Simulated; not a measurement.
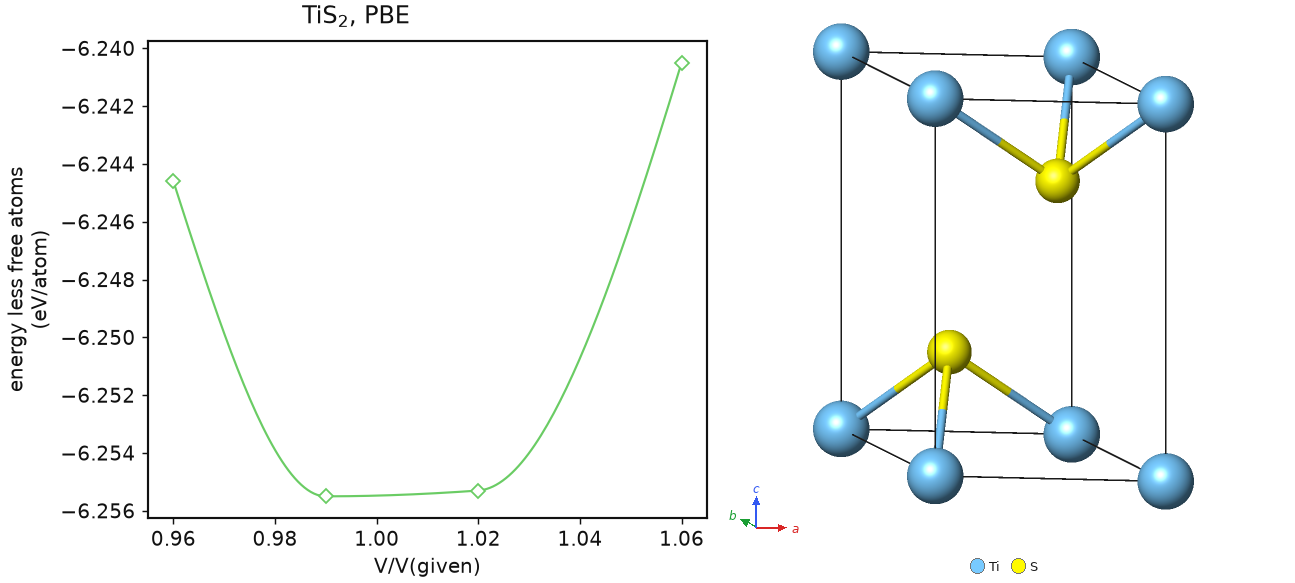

The plot gives the computed energy less free atoms against V/V(given) for TiS₂, space group P-3m1 (No. 164). The conventional cell is drawn beside the plot.

Starting cell:
```yaml
crystal:
  lattice:
    - [3.41200, 0.00000, 0.00000]
    - [-1.70600, 2.95490, 0.00000]
    - [0.00000, 0.00000, 5.69500]
  atoms:
    - { symbol: Ti, position: [0.00000, 0.00000, 0.00000] }
    - { symbol: S, position: [0.33333, 0.66667, 0.25000] }
    - { symbol: S, position: [0.66667, 0.33333, 0.75000] }
```

Computed with an electronic-structure code: periodic Kohn-Sham DFT of a crystal at fixed atoms, scaled to the stated factor times the given cell; pressure positive in compression, energy less spherical unpolarised free atoms. Level: PBE.

- method: all-electron LAPW
- relativity: scalar
- k mesh: 14×14×7
- occupations: Fermi–Dirac
- smearing width: 0.05 eV
- basis error target: 1 (meV/atom)
- nucleus: Gaussian

V(given) is 19.14 Å³/atom.

From this curve and the settings, what does the calculation give for the pressure at the same points?

The pressure falls from 4.736 GPa at V/V(given) 0.96 to −4.647 GPa at 1.06, and changes sign near 1.00.

```json
{"V/V(given)": "0.96", "pressure (GPa)": "4.736"}
{"V/V(given)": "0.99", "pressure (GPa)": "1.415"}
{"V/V(given)": "1.02", "pressure (GPa)": "-1.444"}
{"V/V(given)": "1.06", "pressure (GPa)": "-4.647"}
```

Keep in mind: the atomic fractions, and in a volume scan the shape, are frozen while scaling, which makes layered, chain and framework solids too stiff.

Cost: 4 timed runs behind this (inputs of 3 atoms) took 46 to 50 s of wall time each, on one thread of Arm Neoverse V1. Launch command: `dft run input.yaml --threads 1 --pin off --max-ram 6144MiB --backend cpu --events-out ev --progress --plain --runs-dir out`. The hosts were shared, and the program was a development build.
